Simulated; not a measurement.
## Band-structure calculation, with input and output: WSe₂ (part 2 of 2)

Continued. System: WSe₂ (3 atoms in the cell). Method: DFT, r2SCAN, plane waves, PAW, no spin polarisation; cutoff 500 eV, 12×12×4 k-mesh, fixed occupations. The structure derives from a Materials Project entry. The geometry comes from this level: r2scan-rvv10 (a point of a series of strains). It belongs to a series of runs on one base structure; here: hydrostatic strain +0.4%.

Geometry of the input (Å; fractional positions):
```
3.3104  0.0000  0.0000
-1.6552  2.8669  0.0000
0.0000  0.0000  7.2130
W  0.0000  0.0000  0.0000
Se 0.3333  0.6667  0.2304
Se 0.3333  0.6667  0.7696
```

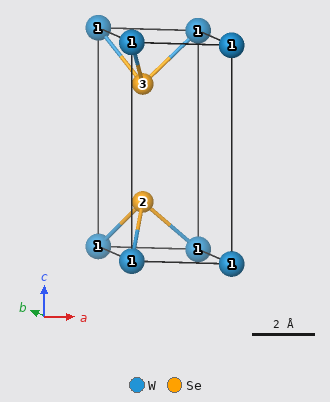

**Figure 1.** The structure (ball-and-stick view of the cell of the calculation, seen slightly off an axis; atoms are numbered from 1 in the order of the input).

## File rho_z.tsv
```
# z_ang	rho[e/angstrom^3]
# format = dft-planar-average/11
# lattice	3.310401581	-0.000000000	0.000000000
# lattice	-1.655200791	2.866891866	0.000000000
# lattice	0.000000000	0.000000000	7.213004020
# sites	3
# site	74	0.000000000	-0.000000000	0.000000000
# site	34	0.000000000	1.911261244	1.661749165
# site	34	0.000000000	1.911261244	5.551254855
0.000000	1.128020e0
0.133574	1.107740e0
0.267148	1.034844e0
0.400722	8.996229e-1
0.534297	7.291757e-1
0.667871	5.780588e-1
0.801445	4.855485e-1
0.935019	4.654523e-1
1.068593	5.328631e-1
1.202167	7.274972e-1
1.335741	1.108643e0
1.469316	1.634011e0
1.602890	2.031798e0
1.736464	1.985032e0
1.870038	1.521104e0
2.003612	9.735360e-1
2.137186	5.833446e-1
2.270761	3.653110e-1
2.404335	2.484136e-1
2.537909	1.779835e-1
2.671483	1.263619e-1
2.805057	8.756671e-2
2.938631	6.004192e-2
3.072205	4.111659e-2
3.205780	2.866636e-2
3.339354	2.093363e-2
3.472928	1.677613e-2
3.606502	1.545660e-2
3.740076	1.677613e-2
3.873650	2.093363e-2
4.007224	2.866636e-2
4.140799	4.111659e-2
4.274373	6.004192e-2
4.407947	8.756671e-2
4.541521	1.263619e-1
4.675095	1.779835e-1
4.808669	2.484136e-1
4.942243	3.653110e-1
5.075818	5.833446e-1
5.209392	9.735360e-1
5.342966	1.521104e0
5.476540	1.985032e0
5.610114	2.031798e0
5.743688	1.634011e0
5.877263	1.108643e0
6.010837	7.274972e-1
6.144411	5.328631e-1
6.277985	4.654523e-1
6.411559	4.855485e-1
6.545133	5.780588e-1
6.678707	7.291757e-1
6.812282	8.996229e-1
6.945856	1.034844e0
7.079430	1.107740e0
```

## File v_z.tsv
```
# z_ang	v_es[eV]	v_tot[eV]
# format = dft-planar-average/11
# xc	r2scan
# density_cutoff_ev	2000
# datasets	W=:simpson_from_first_knot:soft:shift=0	Se=:simpson_from_first_knot:soft:shift=0
# lattice	3.310401581	-0.000000000	0.000000000
# lattice	-1.655200791	2.866891866	0.000000000
# lattice	0.000000000	0.000000000	7.213004020
# sites	3
# site	74	0.000000000	-0.000000000	0.000000000
# site	34	0.000000000	1.911261244	1.661749165
# site	34	0.000000000	1.911261244	5.551254855
0.000000	-5.451206e0	-2.086656e1
0.133574	-5.015391e0	-2.019987e1
0.267148	-3.761254e0	-1.866467e1
0.400722	-1.852498e0	-1.638786e1
0.534297	4.292651e-1	-1.345019e1
0.667871	2.599124e0	-1.064859e1
0.801445	4.050381e0	-8.795048e0
0.935019	4.709381e0	-8.040952e0
1.068593	4.974715e0	-7.891178e0
1.202167	5.204775e0	-7.784617e0
1.335741	5.454371e0	-7.666793e0
1.469316	5.664572e0	-7.552210e0
1.602890	5.847435e0	-7.289040e0
1.736464	6.040012e0	-6.844126e0
1.870038	6.297594e0	-6.157828e0
2.003612	6.684072e0	-5.195491e0
2.137186	7.294505e0	-3.899182e0
2.270761	8.301666e0	-2.114165e0
2.404335	9.835331e0	3.119152e-1
2.537909	1.164845e1	3.014342e0
2.671483	1.314003e1	5.426640e0
2.805057	1.405646e1	7.231027e0
2.938631	1.462957e1	8.698895e0
3.072205	1.500671e1	1.004599e1
3.205780	1.524947e1	1.130135e1
3.339354	1.539795e1	1.153623e1
3.472928	1.547850e1	1.096973e1
3.606502	1.550346e1	1.080862e1
3.740076	1.547850e1	1.096973e1
3.873650	1.539795e1	1.153623e1
4.007224	1.524947e1	1.130135e1
4.140799	1.500671e1	1.004599e1
4.274373	1.462957e1	8.698895e0
4.407947	1.405646e1	7.231027e0
4.541521	1.314003e1	5.426640e0
4.675095	1.164845e1	3.014342e0
4.808669	9.835331e0	3.119152e-1
4.942243	8.301666e0	-2.114165e0
5.075818	7.294505e0	-3.899182e0
5.209392	6.684072e0	-5.195491e0
5.342966	6.297594e0	-6.157828e0
5.476540	6.040012e0	-6.844126e0
5.610114	5.847435e0	-7.289040e0
5.743688	5.664572e0	-7.552210e0
5.877263	5.454371e0	-7.666793e0
6.010837	5.204775e0	-7.784617e0
6.144411	4.974715e0	-7.891178e0
6.277985	4.709381e0	-8.040952e0
6.411559	4.050381e0	-8.795048e0
6.545133	2.599124e0	-1.064859e1
6.678707	4.292651e-1	-1.345019e1
6.812282	-1.852498e0	-1.638786e1
6.945856	-3.761254e0	-1.866467e1
7.079430	-5.015391e0	-2.019987e1
```

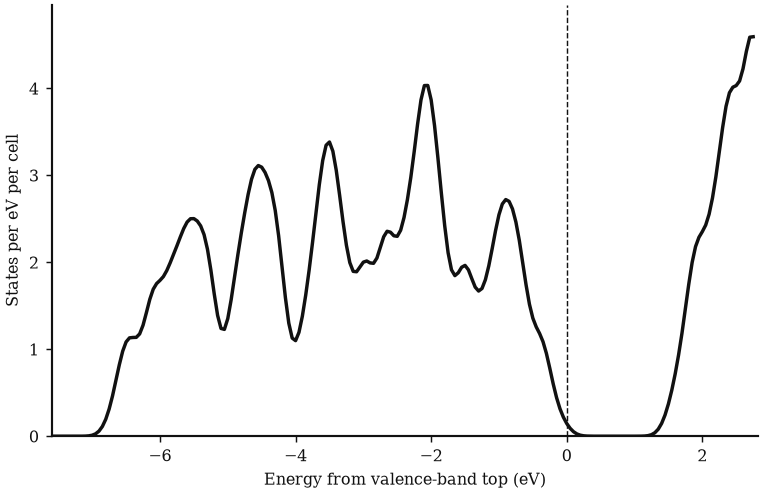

**Figure 2.** Density of states (the curve is built from the levels of the k mesh with Gaussians 0.3 eV wide, which also blur the band edges), with energies from the valence-band top. There is a gap of 1.50 eV on the k-point mesh. Small ripples come from the finite k-point mesh.

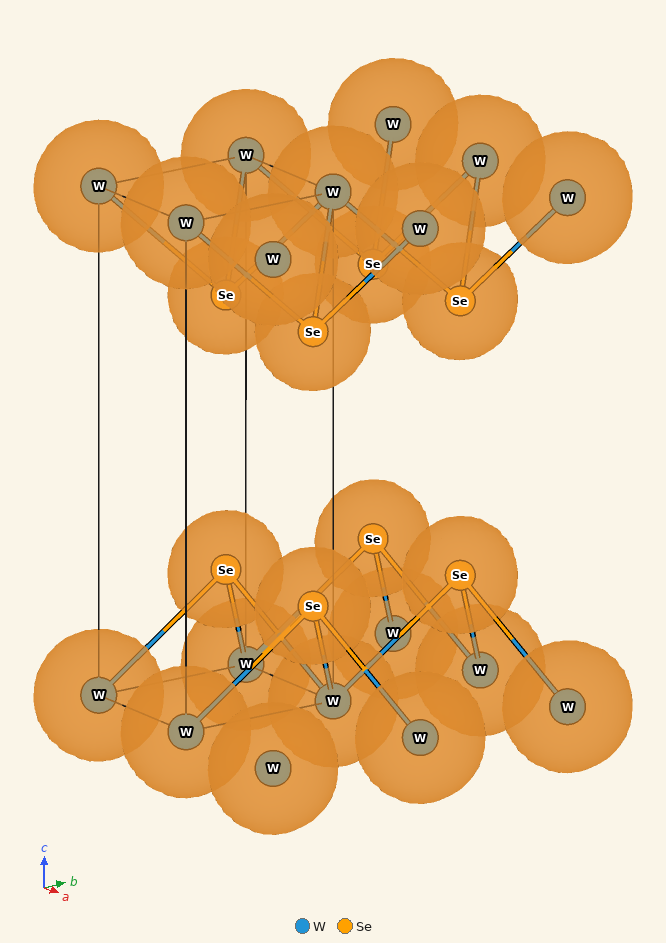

**Figure 3.** Isosurface of the valence charge density (pseudo) at 1 e/Å³ (orange), seen slightly off an axis. Sticks mark near contacts. The outline is the cell set on symmetry axes. At this value the density breaks into separate islands; it holds about 70 % of the electrons treated as valence (semicore included). It is pinched off along the W–Se (2.53 Å) contacts. On the grid the lowest density along these lines, outside the cores, is 0.56 e/Å³ (W–Se, 2.53 Å). In a PAW calculation such maps are meaningful between the atoms, not at the nuclei.

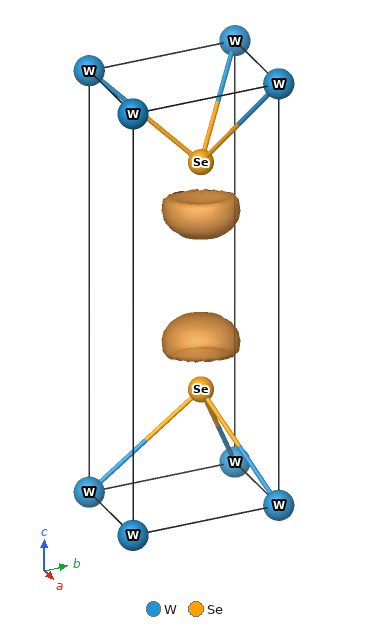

**Figure 4.** Isosurface of the ELF at 0.85 (orange), seen slightly off an axis. Only the valence region is drawn (cores and ρ < 0.01 e/Å³ removed). Sticks mark near contacts. The outline is the cell set on symmetry axes. Values along some short contacts: W–Se (2.53 Å): the ELF is about 0.55 at the midpoint.

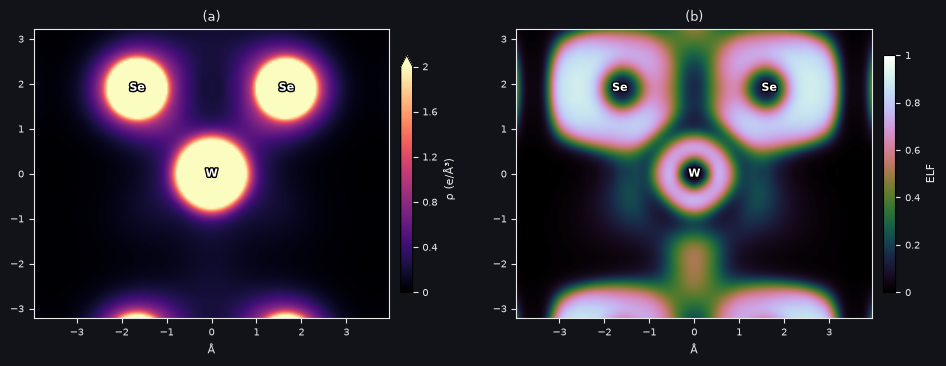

**Figure 5.** (a) valence pseudo-density; (b) electron localisation function on the (110) plane of the conventional cell. The plane passes through W and Se nuclei. W–Se (2.53 Å): ρ is about 0.56 e/Å³ halfway; the ELF is about 0.55 at the midpoint. Away from the nuclei the density in this plane falls to 0.006 e/Å³ at its lowest. The strong features right at W lie inside the PAW spheres (semicore, d or f shells) and say nothing about bonding.

## Key numbers

- outcome: converged
- space group (tolerance 0.01 Å): P-6m2 (187)
- electrons treated: 46
- free energy: −21355.3519 eV
- Fermi energy: 10.574 eV
- gap on the k-point mesh: 1.50 eV
- pressure: 0.48 GPa
- largest force (length of the vector): 0.021 eV/Å
- hardware: 4 threads of Arm Neoverse N1, 54 GiB of memory available, shared host
- wall time: 14 s (CPU time 54 s)
- peak memory: 0.61 GiB

## Remarks

Spin–orbit coupling is left out, which matters for W.
